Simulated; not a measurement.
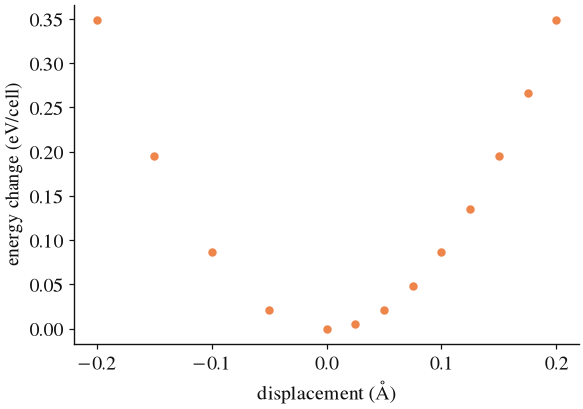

Plotted: energy change against displacement for SiMo₃, space group Pm-3n (No. 223).

Starting cell:
```yaml
crystal:
  lattice:
    - [4.90645, 0.00000, 0.00000]
    - [0.00000, 4.90645, 0.00000]
    - [0.00000, 0.00000, 4.90645]
  atoms:
    - { symbol: Si, position: [0.00000, 0.00000, 0.00000] }
    - { symbol: Si, position: [0.50000, 0.50000, 0.50000] }
    - { symbol: Mo, position: [0.25000, 0.00000, 0.50000] }
    - { symbol: Mo, position: [0.50000, 0.75000, 0.00000] }
    - { symbol: Mo, position: [0.75000, 0.00000, 0.50000] }
    - { symbol: Mo, position: [0.50000, 0.25000, 0.00000] }
    - { symbol: Mo, position: [0.00000, 0.50000, 0.75000] }
    - { symbol: Mo, position: [0.00000, 0.50000, 0.25000] }
```

Calculation: all atoms of one element of a crystal moved along a line, all else fixed, by plane-wave density functional theory with PAW datasets, free energies less that of the undisturbed cell, pressure positive in compression; scalar-relativistic. Level: PBE, no spin polarisation.

| setting | value |
| --- | --- |
| wave cutoff | 420 eV |
| k mesh | 8×8×8 |
| occupations | Gaussian |
| smearing width | 0.15 eV |
| k shift | (0, 0, 0) (mesh steps) |
| start | relaxed |
| moved element | Si |
| direction | (0.5774, 0.5774, 0.5774) (Cartesian unit vector) |

The points at displacement −0.15, −0.05, 0.1 and 0.2 follow from computed ones by symmetry.

From this curve and the settings, what does the calculation give for the force along the direction (sum over moved atoms) and pressure at the same points?

The force along the direction (sum over moved atoms) falls from 3.55 eV/Å at displacement −0.200 Å to −3.55 eV/Å at 0.200 Å, and changes sign near 0.000 Å. The pressure goes from 1.686 GPa at displacement −0.200 Å to 1.686 GPa at 0.200 Å, not monotonically, with a low of 0.024 GPa at 0.000 Å.

| displacement (Å) | force along the direction (sum over moved atoms) (eV/Å) | pressure (GPa) |
| --- | --- | --- |
| −0.200 | 3.55 | 1.686 |
| −0.150 | 2.62 | 0.957 |
| −0.100 | 1.73 | 0.439 |
| −0.050 | 0.86 | 0.128 |
| 0.000 | 0.00 | 0.024 |
| 0.025 | −0.43 | 0.050 |
| 0.050 | −0.86 | 0.128 |
| 0.075 | −1.29 | 0.257 |
| 0.100 | −1.73 | 0.439 |
| 0.125 | −2.17 | 0.672 |
| 0.150 | −2.62 | 0.957 |
| 0.175 | −3.08 | 1.295 |
| 0.200 | −3.55 | 1.686 |

Run times: 9 of the runs behind this (PBE single point; inputs of 8 atoms) took 17 to 54 s of wall time each (median 38 s), on 2 threads of AMD EPYC (Zen 3). Launch command: `dft run input.yaml --threads 2 --pin off --max-ram 5120MiB --backend cpu --events-out ev --progress --plain --runs-dir out`. The hosts were shared with other jobs. The program was a development build.
